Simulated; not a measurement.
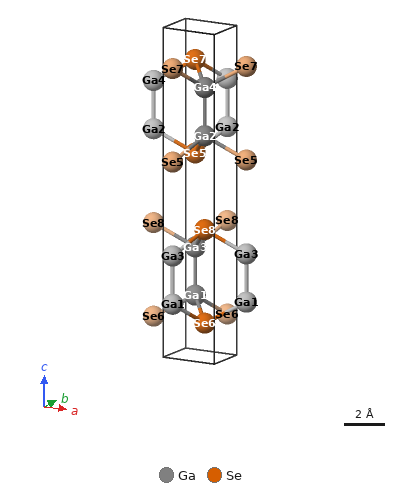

The input geometry (ball-and-stick view of the cell of the calculation, seen slightly off an axis; neighbours outside the cell are drawn fainter; atoms are numbered from 1 in the order of the input).

# Run report: GaSe, geometry relaxation (part 1 of 2)

- system: GaSe (P6₃/mmc, 8 atoms in the cell)
- method: DFT PBE, scalar-relativistic, plane waves, PAW, no spin polarisation

The structure derives from an entry of the Crystallography Open Database. Figures and captions count atoms from 1; the log counts them from 0 in places.

**What the program printed**
```
Engine: dft, aarch64-unknown-linux-gnu
Pseudopotentials: kind: paw
Pseudopotential: Ga, paw, valence charge 13, recommended cutoff 420 eV (normal), Ga.paw
Pseudopotential: Se, paw, valence charge 16, recommended cutoff 420 eV (normal), Se.paw
Functional definition: PBE
  parameter kappa = 0.804
  parameter beta = 0.06672455060314922
  exchange = pbe_x(kappa = kappa, mu = beta*pi^2/3)
  correlation = pbe_c(beta = beta)
Crystal: 8 atoms, lattice volume = 214.632 Å³
Basis set: ecut = 420 eV, 4173 PW (Γ), exchange–correlation on 54×54×240 points (8 copies of the dense FFT grid, shifted against one another)
Bands: 70, of which v1, the nominal top of the filled ones, is band 58 counted from 1 (57 counted from 0)
Symmetry: 24 space group operations
Space group: P63/mmc (ITA 194), of the structure as read, at distance tolerance 6.0e-5 Å
k-points: 38 of 288
Non-local potential: Ga, projectors of the file, l = 0: 2, l = 1: 2, l = 2: 3, l = 3: 1
Non-local potential: Se, projectors of the file, l = 0: 2, l = 1: 2, l = 2: 3, l = 3: 1
PAW form: soft (Blöchl's): semilocal exchange-correlation on the pseudo side does not see the compensation charge
PAW one-centre angular grid: Ga, 590 points (default); XC on 64 Gauss nodes
PAW one-centre angular grid: Se, 590 points (default); XC on 64 Gauss nodes
Initial density: superposition of atomic densities (neutral atoms: chi_scale 0, normalization atom), corrected by the library's trained network
Initial wavefunctions: pseudopotential atomic-orbital guess
Functional: x = pbe(κ = 0.804, μ = 0.2195149727645171), c = pbe(β = 0.06672455060314922)
SCF iter   1: F=—  HF=-37013.138591 eV  |F-HF|=—  |Δ(HF+E_count)|=         —  Δρ=1.65e-3  dr2=4.29e-3  ethr=1.77e-3  ⟨swp⟩=6.2  Hψ=9232  notcnv=0  defer=3
preconditioner: auto → Resta (q_TF=auto, 2.462 Å⁻¹)  ε∞=3.3  [insulator: Δε(μ)=0.880 eV  Ē_g=14.453 eV  σ=0.020 eV  W_gap=1.00  n_scr=66 (ndim 8)  ℏωp=22.1 eV  f_vac=0.164  D(μ)=0.00/eV (n_scr^D=0)  ε∞_Penn≈3.3]
SCF iter   2: F=—  HF=-37013.135425 eV  |F-HF|=—  |Δ(HF+E_count)|=   3.17e-3  Δρ=9.36e-4  dr2=1.38e-3  ethr=3.70e-6  ⟨swp⟩=2.0  Hψ=4611  notcnv=0  defer=231
SCF iter   3: F=—  HF=-37013.135416 eV  |F-HF|=—  |Δ(HF+E_count)|=   9.40e-6  Δρ=4.22e-4  dr2=3.08e-4  ethr=1.19e-6  ⟨swp⟩=2.0  Hψ=3841  notcnv=0  defer=231
SCF iter   4: F=—  HF=-37013.135557 eV  |F-HF|=—  |Δ(HF+E_count)|=   1.41e-4  Δρ=1.40e-4  dr2=2.54e-5  ethr=2.65e-7  ⟨swp⟩=2.0  Hψ=3051  notcnv=0  defer=231
SCF iter   5: F=—  HF=-37013.135550 eV  |F-HF|=—  |Δ(HF+E_count)|=   6.53e-6  Δρ=3.35e-5  dr2=3.85e-6  ethr=2.19e-8  ⟨swp⟩=2.0  Hψ=3811  notcnv=0  defer=231
SCF iter   6: F=—  HF=-37013.135554 eV  |F-HF|=—  |Δ(HF+E_count)|=   3.77e-6  Δρ=1.34e-5  dr2=7.83e-7  ethr=3.32e-9  ⟨swp⟩=3.0  Hψ=4544  notcnv=0  defer=231
SCF iter   7: F=-37013.135555 eV  HF=-37013.135555 eV  |F-HF|=9.82e-10  |Δ(HF+E_count)|=   4.42e-7  Δρ=4.77e-6  dr2=3.65e-8  ethr=8.62e-11  ⟨swp⟩=10.5  Hψ=19318  notcnv=0
SCF 1 converged in 7 iterations: F = -37013.135555 eV  dr2 = 3.65e-8
  greatest PAW one-centre occupation: 1.000 electrons in one spin orbital (limit 2), on the Se atom at site 6 (counted from 0), in its partial waves of l = 2
relax step   1: F+E_penalty+E_count = -37013.13555468 eV  Δ(F+E_penalty+E_count) = +0.000e0 eV  max|allowed force component| = 1.607e-2 eV/Å  Δτ_max = 0.0000 Å  P = -0.076 GPa  Ω = 214.632 Å³  (7 SCF iters, dr2 threshold 1.00e-7 eV, accepted)
Crystal: 8 atoms, lattice volume = 216.060 Å³
Basis set: ecut = 420 eV, 4233 PW (Γ), exchange–correlation on 54×54×240 points (8 copies of the dense FFT grid, shifted against one another)
Initial density: handed on by an earlier stage of this run
Initial wavefunctions: those handed on with the density
iter 1 solved again at ethr=6.87e-6 eV; its pass at ethr=3.10e-3 eV (dr2=7.97e-3 eV) is discarded
SCF iter   1: F=—  HF=-37013.146002 eV  |F-HF|=—  |Δ(HF+E_count)|=         —  Δρ=3.09e-3  dr2=7.85e-3  ethr=6.87e-6  ⟨swp⟩=2.6  Hψ=12941  notcnv=0
preconditioner: auto → Resta (q_TF=auto, 2.460 Å⁻¹)  ε∞=3.3  [insulator: Δε(μ)=1.080 eV  Ē_g=14.456 eV  σ=0.020 eV  W_gap=1.00  n_scr=66 (ndim 8)  ℏωp=22.0 eV  f_vac=0.169  D(μ)=0.00/eV (n_scr^D=0)  ε∞_Penn≈3.3]
SCF iter   2: F=—  HF=-37013.144339 eV  |F-HF|=—  |Δ(HF+E_count)|=   1.66e-3  Δρ=1.50e-3  dr2=1.52e-3  ethr=6.77e-6  ⟨swp⟩=2.6  Hψ=4172  notcnv=0
SCF iter   3: F=—  HF=-37013.144377 eV  |F-HF|=—  |Δ(HF+E_count)|=   3.76e-5  Δρ=2.33e-4  dr2=1.31e-4  ethr=1.31e-6  ⟨swp⟩=2.0  Hψ=4644  notcnv=0
SCF iter   4: F=—  HF=-37013.144402 eV  |F-HF|=—  |Δ(HF+E_count)|=   2.55e-5  Δρ=1.07e-4  dr2=2.00e-5  ethr=1.13e-7  ⟨swp⟩=2.0  Hψ=4524  notcnv=0
SCF iter   5: F=—  HF=-37013.144415 eV  |F-HF|=—  |Δ(HF+E_count)|=   1.31e-5  Δρ=4.20e-5  dr2=3.83e-6  ethr=1.73e-8  ⟨swp⟩=2.0  Hψ=4110  notcnv=0
SCF iter   6: F=—  HF=-37013.144416 eV  |F-HF|=—  |Δ(HF+E_count)|=   9.48e-7  Δρ=1.07e-5  dr2=4.08e-7  ethr=3.30e-9  ⟨swp⟩=2.0  Hψ=4104  notcnv=0
SCF iter   7: F=-37013.144417 eV  HF=-37013.144417 eV  |F-HF|=1.29e-7  |Δ(HF+E_count)|=   9.95e-7  Δρ=4.14e-6  dr2=7.78e-8  ethr=3.22e-10  ⟨swp⟩=9.9  Hψ=20236  notcnv=0
SCF 2 converged in 7 iterations: F = -37013.144417 eV  dr2 = 7.78e-8
  greatest PAW one-centre occupation: 1.000 electrons in one spin orbital (limit 2), on the Se atom at site 7 (counted from 0), in its partial waves of l = 2
relax step   2: F+E_penalty+E_count = -37013.14441741 eV  Δ(F+E_penalty+E_count) = -8.863e-3 eV  max|allowed force component| = 3.110e-2 eV/Å  Δτ_max = 0.0256 Å  P = +0.080 GPa  Ω = 216.060 Å³  energy of the carried Pulay correction = -2.261e-4 eV  (7 SCF iters, dr2 threshold 3.74e-7 eV, accepted)
Crystal: 8 atoms, lattice volume = 220.990 Å³
Basis set: ecut = 420 eV, 4307 PW (Γ), exchange–correlation on 54×54×240 points (8 copies of the dense FFT grid, shifted against one another)
iter 1 solved again at ethr=5.43e-5 eV; its pass at ethr=3.10e-3 eV (dr2=6.30e-2 eV) is discarded
SCF iter   1: F=—  HF=-37013.165390 eV  |F-HF|=—  |Δ(HF+E_count)|=         —  Δρ=5.68e-3  dr2=6.28e-2  ethr=5.43e-5  ⟨swp⟩=2.9  Hψ=12792  notcnv=0
preconditioner: auto → Resta (q_TF=auto, 2.450 Å⁻¹)  ε∞=3.3  [insulator: Δε(μ)=1.245 eV  Ē_g=14.437 eV  σ=0.020 eV  W_gap=1.00  n_scr=66 (ndim 8)  ℏωp=21.8 eV  f_vac=0.191  D(μ)=0.00/eV (n_scr^D=0)  ε∞_Penn≈3.3]
SCF iter   2: F=—  HF=-37013.150750 eV  |F-HF|=—  |Δ(HF+E_count)|=   1.46e-2  Δρ=2.70e-3  dr2=7.72e-3  ethr=5.41e-5  ⟨swp⟩=3.0  Hψ=3895  notcnv=0
SCF iter   3: F=—  HF=-37013.150084 eV  |F-HF|=—  |Δ(HF+E_count)|=   6.66e-4  Δρ=6.99e-4  dr2=7.69e-4  ethr=6.66e-6  ⟨swp⟩=2.2  Hψ=5029  notcnv=0
SCF iter   4: F=—  HF=-37013.150378 eV  |F-HF|=—  |Δ(HF+E_count)|=   2.94e-4  Δρ=2.66e-4  dr2=1.47e-4  ethr=6.63e-7  ⟨swp⟩=2.0  Hψ=5295  notcnv=0
SCF iter   5: F=—  HF=-37013.150474 eV  |F-HF|=—  |Δ(HF+E_count)|=   9.60e-5  Δρ=1.12e-4  dr2=2.84e-5  ethr=1.27e-7  ⟨swp⟩=2.0  Hψ=4104  notcnv=0
SCF iter   6: F=—  HF=-37013.150551 eV  |F-HF|=—  |Δ(HF+E_count)|=   7.73e-5  Δρ=3.16e-5  dr2=4.53e-6  ethr=2.45e-8  ⟨swp⟩=2.0  Hψ=4104  notcnv=0
SCF iter   7: F=—  HF=-37013.150558 eV  |F-HF|=—  |Δ(HF+E_count)|=   7.07e-6  Δρ=1.34e-5  dr2=7.60e-7  ethr=3.90e-9  ⟨swp⟩=2.7  Hψ=4899  notcnv=0
SCF iter   8: F=-37013.150560 eV  HF=-37013.150560 eV  |F-HF|=1.37e-7  |Δ(HF+E_count)|=   1.81e-6  Δρ=3.34e-6  dr2=2.61e-8  ethr=9.88e-11  ⟨swp⟩=7.7  Hψ=19559  notcnv=0
SCF 3 converged in 8 iterations: F = -37013.150560 eV  dr2 = 2.61e-8
relax step   3: F+E_penalty+E_count = -37013.15056017 eV  Δ(F+E_penalty+E_count) = -6.143e-3 eV  max|allowed force component| = 1.576e-2 eV/Å  Δτ_max = 0.0608 Å  P = +0.193 GPa  Ω = 220.990 Å³  energy of the carried Pulay correction = -9.955e-4 eV  (8 SCF iters, dr2 threshold 1.15e-7 eV, accepted)
Crystal: 8 atoms, lattice volume = 225.014 Å³
Basis set: ecut = 420 eV, 4415 PW (Γ), exchange–correlation on 54×54×240 points (8 copies of the dense FFT grid, shifted against one another)
iter 1 solved again at ethr=2.47e-5 eV; its pass at ethr=3.10e-3 eV (dr2=2.87e-2 eV) is discarded
SCF iter   1: F=—  HF=-37013.158801 eV  |F-HF|=—  |Δ(HF+E_count)|=         —  Δρ=3.44e-3  dr2=2.89e-2  ethr=2.47e-5  ⟨swp⟩=3.0  Hψ=13287  notcnv=0
preconditioner: auto → Resta (q_TF=auto, 2.443 Å⁻¹)  ε∞=3.2  [insulator: Δε(μ)=1.288 eV  Ē_g=14.429 eV  σ=0.020 eV  W_gap=1.00  n_scr=66 (ndim 8)  ℏωp=21.6 eV  f_vac=0.200  D(μ)=0.00/eV (n_scr^D=0)  ε∞_Penn≈3.2]
SCF iter   2: F=—  HF=-37013.152417 eV  |F-HF|=—  |Δ(HF+E_count)|=   6.38e-3  Δρ=1.65e-3  dr2=2.91e-3  ethr=2.47e-5  ⟨swp⟩=3.0  Hψ=3886  notcnv=0
SCF iter   3: F=—  HF=-37013.152183 eV  |F-HF|=—  |Δ(HF+E_count)|=   2.34e-4  Δρ=4.99e-4  dr2=3.52e-4  ethr=2.50e-6  ⟨swp⟩=2.0  Hψ=5016  notcnv=0
SCF iter   4: F=—  HF=-37013.152313 eV  |F-HF|=—  |Δ(HF+E_count)|=   1.30e-4  Δρ=1.70e-4  dr2=6.37e-5  ethr=3.04e-7  ⟨swp⟩=2.0  Hψ=4392  notcnv=0
SCF iter   5: F=—  HF=-37013.152348 eV  |F-HF|=—  |Δ(HF+E_count)|=   3.53e-5  Δρ=6.60e-5  dr2=1.15e-5  ethr=5.49e-8  ⟨swp⟩=2.0  Hψ=4104  notcnv=0
SCF iter   6: F=—  HF=-37013.152350 eV  |F-HF|=—  |Δ(HF+E_count)|=   1.67e-6  Δρ=2.20e-5  dr2=1.80e-6  ethr=9.92e-9  ⟨swp⟩=2.0  Hψ=4104  notcnv=0
SCF iter   7: F=—  HF=-37013.152353 eV  |F-HF|=—  |Δ(HF+E_count)|=   3.05e-6  Δρ=8.17e-6  dr2=2.59e-7  ethr=1.55e-9  ⟨swp⟩=2.0  Hψ=4704  notcnv=0
SCF iter   8: F=-37013.152353 eV  HF=-37013.152353 eV  |F-HF|=5.47e-8  |Δ(HF+E_count)|=   5.90e-7  Δρ=2.45e-6  dr2=1.22e-8  ethr=1.86e-10  ⟨swp⟩=10.8  Hψ=20671  notcnv=0
SCF 4 converged in 8 iterations: F = -37013.152353 eV  dr2 = 1.22e-8
relax step   4: F+E_penalty+E_count = -37013.15235349 eV  Δ(F+E_penalty+E_count) = -1.793e-3 eV  max|allowed force component| = 7.890e-3 eV/Å  Δτ_max = 0.0353 Å  P = +0.047 GPa  Ω = 225.014 Å³  energy of the carried Pulay correction = -1.611e-3 eV  (8 SCF iters, dr2 threshold 2.16e-7 eV, accepted)
Crystal: 8 atoms, lattice volume = 227.169 Å³
Basis set: ecut = 420 eV, 4429 PW (Γ), exchange–correlation on 54×54×240 points (8 copies of the dense FFT grid, shifted against one another)
iter 1 solved again at ethr=7.94e-6 eV; its pass at ethr=3.10e-3 eV (dr2=9.21e-3 eV) is discarded
SCF iter   1: F=—  HF=-37013.154497 eV  |F-HF|=—  |Δ(HF+E_count)|=         —  Δρ=1.96e-3  dr2=9.09e-3  ethr=7.94e-6  ⟨swp⟩=2.9  Hψ=12464  notcnv=0
preconditioner: auto → Resta (q_TF=auto, 2.439 Å⁻¹)  ε∞=3.2  [insulator: Δε(μ)=1.309 eV  Ē_g=14.436 eV  σ=0.020 eV  W_gap=1.00  n_scr=66 (ndim 8)  ℏωp=21.5 eV  f_vac=0.205  D(μ)=0.00/eV (n_scr^D=0)  ε∞_Penn≈3.2]
SCF iter   2: F=—  HF=-37013.152463 eV  |F-HF|=—  |Δ(HF+E_count)|=   2.03e-3  Δρ=9.36e-4  dr2=9.62e-4  ethr=7.84e-6  ⟨swp⟩=2.4  Hψ=3489  notcnv=0
SCF iter   3: F=—  HF=-37013.152377 eV  |F-HF|=—  |Δ(HF+E_count)|=   8.57e-5  Δρ=2.76e-4  dr2=1.14e-4  ethr=8.30e-7  ⟨swp⟩=2.0  Hψ=4914  notcnv=0
SCF iter   4: F=—  HF=-37013.152415 eV  |F-HF|=—  |Δ(HF+E_count)|=   3.77e-5  Δρ=9.83e-5  dr2=2.14e-5  ethr=9.81e-8  ⟨swp⟩=2.0  Hψ=4641  notcnv=0
SCF iter   5: F=—  HF=-37013.152384 eV  |F-HF|=—  |Δ(HF+E_count)|=   3.05e-5  Δρ=3.88e-5  dr2=4.00e-6  ethr=1.84e-8  ⟨swp⟩=2.0  Hψ=4104  notcnv=0
SCF iter   6: F=—  HF=-37013.152407 eV  |F-HF|=—  |Δ(HF+E_count)|=   2.31e-5  Δρ=1.19e-5  dr2=5.98e-7  ethr=3.45e-9  ⟨swp⟩=2.0  Hψ=4104  notcnv=0
SCF iter   7: F=—  HF=-37013.152408 eV  |F-HF|=—  |Δ(HF+E_count)|=   9.32e-7  Δρ=4.61e-6  dr2=8.69e-8  ethr=5.16e-10  ⟨swp⟩=2.0  Hψ=4864  notcnv=0
SCF iter   8: F=-37013.152409 eV  HF=-37013.152409 eV  |F-HF|=1.81e-8  |Δ(HF+E_count)|=   1.86e-7  Δρ=1.31e-6  dr2=3.73e-9  ethr=1.28e-11  ⟨swp⟩=10.0  Hψ=20030  notcnv=0
SCF 5 converged in 8 iterations: F = -37013.152409 eV  dr2 = 3.73e-9
relax step   5: F+E_penalty+E_count = -37013.15240855 eV  Δ(F+E_penalty+E_count) = -5.507e-5 eV  max|allowed force component| = 2.245e-3 eV/Å  Δτ_max = 0.0204 Å  P = +0.013 GPa  Ω = 227.169 Å³  energy of the carried Pulay correction = -1.936e-3 eV  (8 SCF iters, dr2 threshold 1.48e-8 eV, accepted)
Crystal: 8 atoms, lattice volume = 227.637 Å³
iter 1 solved again at ethr=3.26e-7 eV; its pass at ethr=3.10e-3 eV (dr2=3.78e-4 eV) is discarded
SCF iter   1: F=—  HF=-37013.152458 eV  |F-HF|=—  |Δ(HF+E_count)|=         —  Δρ=4.06e-4  dr2=3.78e-4  ethr=3.26e-7  ⟨swp⟩=2.3  Hψ=10585  notcnv=0
preconditioner: auto → Resta (q_TF=auto, 2.438 Å⁻¹)  ε∞=3.2  [insulator: Δε(μ)=1.307 eV  Ē_g=14.446 eV  σ=0.020 eV  W_gap=1.00  n_scr=68 (ndim 8)  ℏωp=21.5 eV  f_vac=0.206  D(μ)=0.00/eV (n_scr^D=0)  ε∞_Penn≈3.2]
SCF iter   2: F=—  HF=-37013.152377 eV  |F-HF|=—  |Δ(HF+E_count)|=   8.02e-5  Δρ=1.96e-4  dr2=3.95e-5  ethr=3.25e-7  ⟨swp⟩=2.0  Hψ=2995  notcnv=0
SCF iter   3: F=—  HF=-37013.152332 eV  |F-HF|=—  |Δ(HF+E_count)|=   4.53e-5  Δρ=5.96e-5  dr2=5.04e-6  ethr=3.41e-8  ⟨swp⟩=2.0  Hψ=4527  notcnv=0
SCF iter   4: F=—  HF=-37013.152354 eV  |F-HF|=—  |Δ(HF+E_count)|=   2.22e-5  Δρ=2.08e-5  dr2=9.27e-7  ethr=4.34e-9  ⟨swp⟩=2.0  Hψ=4326  notcnv=0
SCF iter   5: F=—  HF=-37013.152355 eV  |F-HF|=—  |Δ(HF+E_count)|=   5.15e-7  Δρ=7.73e-6  dr2=1.68e-7  ethr=7.99e-10  ⟨swp⟩=2.0  Hψ=4104  notcnv=0
SCF iter   6: F=—  HF=-37013.152355 eV  |F-HF|=—  |Δ(HF+E_count)|=   3.84e-8  Δρ=2.44e-6  dr2=2.45e-8  ethr=1.45e-10  ⟨swp⟩=2.0  Hψ=4104  notcnv=0
SCF iter   7: F=—  HF=-37013.152355 eV  |F-HF|=—  |Δ(HF+E_count)|=   4.07e-8  Δρ=9.07e-7  dr2=3.39e-9  ethr=2.12e-11  ⟨swp⟩=2.0  Hψ=4864  notcnv=0
SCF iter   8: F=—  HF=-37013.152355 eV  |F-HF|=—  |Δ(HF+E_count)|=   7.01e-9  Δρ=2.81e-7  dr2=1.64e-10  ethr=2.92e-12  ⟨swp⟩=2.2  Hψ=4873  notcnv=0
SCF iter   9: F=-37013.152355 eV  HF=-37013.152355 eV  |F-HF|=5.09e-11  |Δ(HF+E_count)|=  7.93e-10  Δρ=6.91e-8  dr2=1.14e-11  ethr=1.00e-12  ⟨swp⟩=6.4  Hψ=13905  notcnv=0
SCF 6 converged in 9 iterations: F = -37013.152355 eV  dr2 = 1.14e-11
relax step   6: F+E_penalty+E_count = -37013.15235485 eV  Δ(F+E_penalty+E_count) = +5.370e-5 eV  max|allowed force component| = 1.755e-4 eV/Å  Δτ_max = 0.0041 Å  P = -0.000 GPa  Ω = 227.637 Å³  energy of the carried Pulay correction = -2.006e-3 eV  (9 SCF iters, accepted)
Basis set: ecut = 420 eV, 4429 PW (Γ), exchange–correlation on 54×54×250 points (8 copies of the dense FFT grid, shifted against one another)
Initial wavefunctions: pseudopotential atomic-orbital guess (no wavefunctions were taken with the density)
iter 1 solved again at ethr=4.88e-7 eV; its pass at ethr=3.10e-3 eV (dr2=5.67e-4 eV) is discarded
SCF iter   1: F=—  HF=-37013.110682 eV  |F-HF|=—  |Δ(HF+E_count)|=         —  Δρ=9.43e-4  dr2=1.16e-4  ethr=4.88e-7  ⟨swp⟩=3.1  Hψ=15084  notcnv=0
preconditioner: auto → Resta (q_TF=auto, 2.438 Å⁻¹)  ε∞=3.2  [insulator: Δε(μ)=1.289 eV  Ē_g=14.443 eV  σ=0.020 eV  W_gap=1.00  n_scr=68 (ndim 8)  ℏωp=21.5 eV  f_vac=0.206  D(μ)=0.00/eV (n_scr^D=0)  ε∞_Penn≈3.2]
SCF iter   2: F=—  HF=-37013.138533 eV  |F-HF|=—  |Δ(HF+E_count)|=   2.79e-2  Δρ=4.75e-4  dr2=2.47e-5  ethr=1.00e-7  ⟨swp⟩=3.0  Hψ=4564  notcnv=0
SCF iter   3: F=—  HF=-37013.150255 eV  |F-HF|=—  |Δ(HF+E_count)|=   1.17e-2  Δρ=2.17e-4  dr2=5.89e-6  ethr=2.13e-8  ⟨swp⟩=3.0  Hψ=4112  notcnv=0
SCF iter   4: F=—  HF=-37013.154517 eV  |F-HF|=—  |Δ(HF+E_count)|=   4.26e-3  Δρ=4.02e-5  dr2=1.43e-6  ethr=5.08e-9  ⟨swp⟩=2.8  Hψ=4582  notcnv=0
SCF iter   5: F=—  HF=-37013.154664 eV  |F-HF|=—  |Δ(HF+E_count)|=   1.47e-4  Δρ=1.05e-5  dr2=3.20e-7  ethr=1.23e-9  ⟨swp⟩=2.0  Hψ=4104  notcnv=0
SCF iter   6: F=—  HF=-37013.154669 eV  |F-HF|=—  |Δ(HF+E_count)|=   5.04e-6  Δρ=3.44e-6  dr2=1.15e-7  ethr=2.76e-10  ⟨swp⟩=2.0  Hψ=4104  notcnv=0
SCF iter   7: F=—  HF=-37013.154669 eV  |F-HF|=—  |Δ(HF+E_count)|=   1.87e-7  Δρ=1.31e-6  dr2=2.37e-8  ethr=9.95e-11  ⟨swp⟩=2.0  Hψ=3198  notcnv=0
SCF iter   8: F=—  HF=-37013.154669 eV  |F-HF|=—  |Δ(HF+E_count)|=   2.28e-8  Δρ=5.67e-7  dr2=4.32e-9  ethr=2.04e-11  ⟨swp⟩=2.0  Hψ=3127  notcnv=0
SCF iter   9: F=-37013.154669 eV  HF=-37013.154669 eV  |F-HF|=1.16e-10  |Δ(HF+E_count)|=   2.87e-9  Δρ=9.62e-8  dr2=3.75e-11  ethr=1.00e-12  ⟨swp⟩=5.0  Hψ=13190  notcnv=0
the search or the solves at the SCF's close seem to have found levels that the self-consistency loop had missed (the run counts 3). By its estimate they hold under 1e-12 electrons; where the run keeps them, the occupations were computed again with them
SCF 7 converged in 9 iterations: F = -37013.154669 eV  dr2 = 3.75e-11
relax step   7: F+E_penalty+E_count = -37013.15466929 eV  Δ(F+E_penalty+E_count) = -2.314e-3 eV  max|allowed force component| = 5.096e-4 eV/Å  Δτ_max = 0.0000 Å  P = +0.006 GPa  Ω = 227.637 Å³  stress off target by 1.73e-2 GPa  SCF on the basis re-selected at this cell (its energy is not comparable with the rows above)  (9 SCF iters)
```

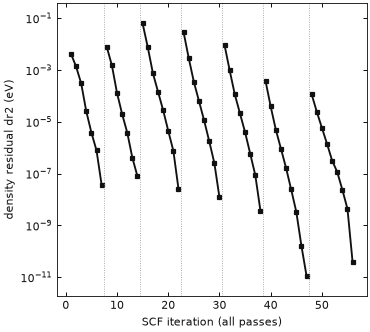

Convergence of the self-consistent field: density residual dr2 against the SCF iteration. The dotted lines part the SCF passes of the relaxation: geometry steps, rejected trials and re-solves on a re-selected basis. The 7 passes take 7 to 9 iterations each, 56 in all.

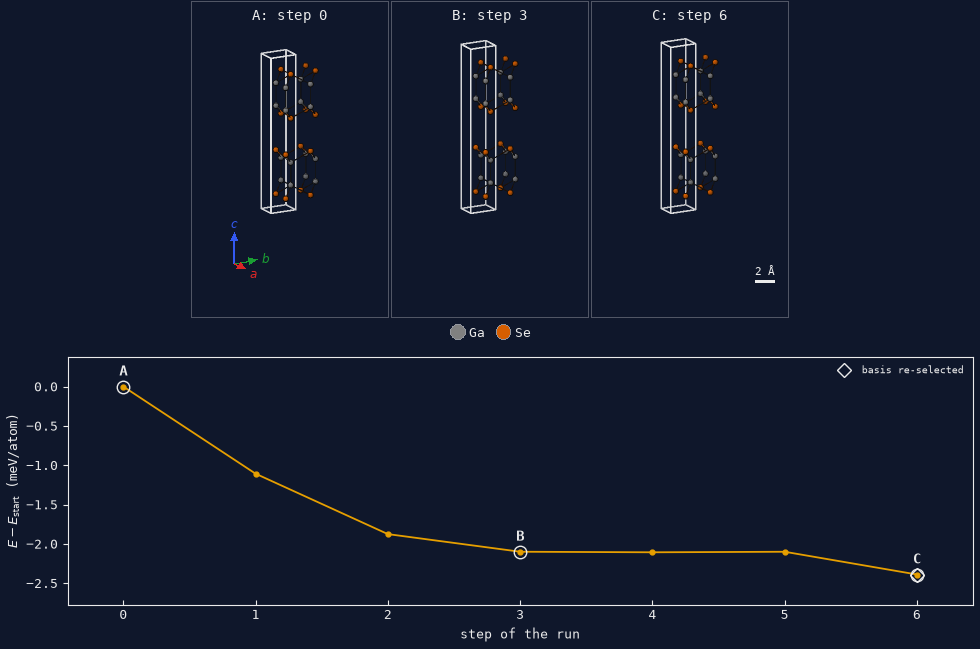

Frames of the relaxation (ball-and-stick view of the cell of the calculation, repeated 2 × 2 × 1, seen slightly off an axis) above the curves, on which the letters mark them (the first geometry is step 0 here and step 1 in the log).

The PBE cell relaxation behind this (8 atoms in its input) needed 4.7 min on one thread of Arm Neoverse V1, with a peak memory of 0.74 GiB. The command was `dft run input.yaml --threads 1 --pin off --max-ram 2560MiB --backend cpu --events-out ev --progress --plain --runs-dir out`. The host was shared with other jobs. The program was a development build.
